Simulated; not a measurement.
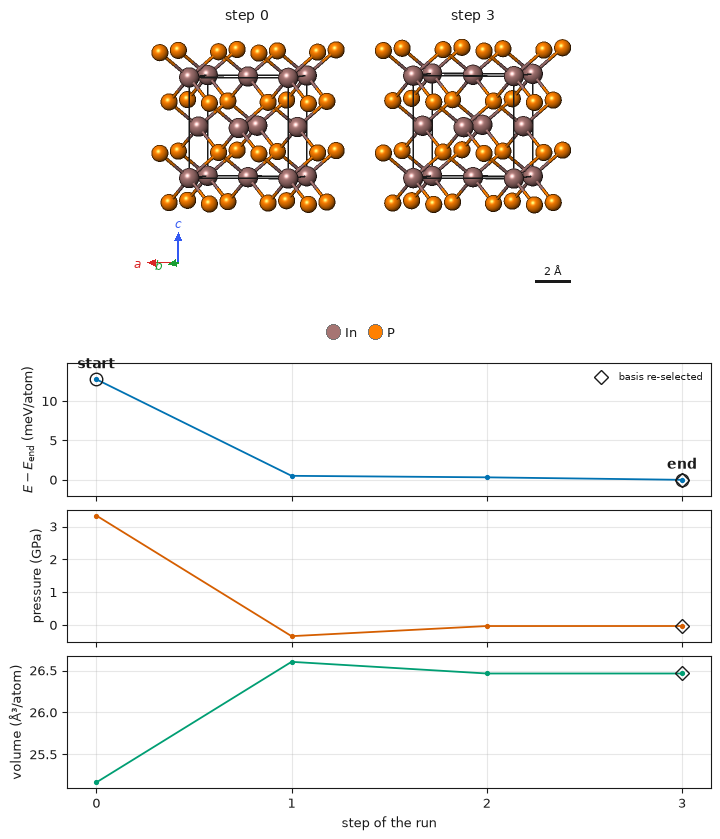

First and last geometry of a relaxation of a crystal of InP (set up in F-43m), with the history of the run. Style: ball-and-stick. Shown: the conventional cell (4 times the calculation's cell), from a free direction. Lengths and directions refer to the drawn axes.

Theory: DFT PBE, scalar-relativistic, plane waves, PAW. Settings: plane-wave cutoff 420 eV; k-point mesh 8 × 8 × 8; occupations gaussian; smearing width 0.02 eV; no spin polarisation; cell and atoms relaxed; force threshold 0.005 eV/Å; at most 80 steps.

Q: Did the run converge, and what did it change?

A: It converged. The energy falls by 12.8 meV per atom in 2 accepted moves (3 points after the start). All forces vanish by symmetry, so only the cell relaxes. Pressure: 3.34 GPa at the start and −0.03 GPa at the end. At 1 point the geometry stayed and the basis and grid were re-selected for the new cell (energy shift of 0.3 meV per atom at most each time). No atom moves by more than 0.005 Å relative to the cell. Cell: a = b = c 5.861 → 5.960 Å (+1.7 %). Volume +5.2 %. Near-neighbour distances that change, for instance: In–P 2.538 → 2.581 Å. The space group stays F-43m (No. 216).

```tsv
step	E − E(0), meV/atom	pressure, GPa	volume, Å³/atom	note
0	0.00	3.34	25.167	
1	-12.26	-0.34	26.603	
2	-12.45	-0.03	26.464	
3	-12.77	-0.03	26.464	same geometry, new basis
```

Timing: a run of the PBE cell relaxation behind this (2 atoms in its input) took 4.6 s of wall time on 2 threads of Arm Neoverse V2, with a peak memory of 0.33 GiB. Launch command: `dft run input.yaml --threads 2 --pin off --max-ram 5120MiB --backend cpu --events-out ev --progress --plain --runs-dir out`. The host was shared with other jobs. The program was a development build.
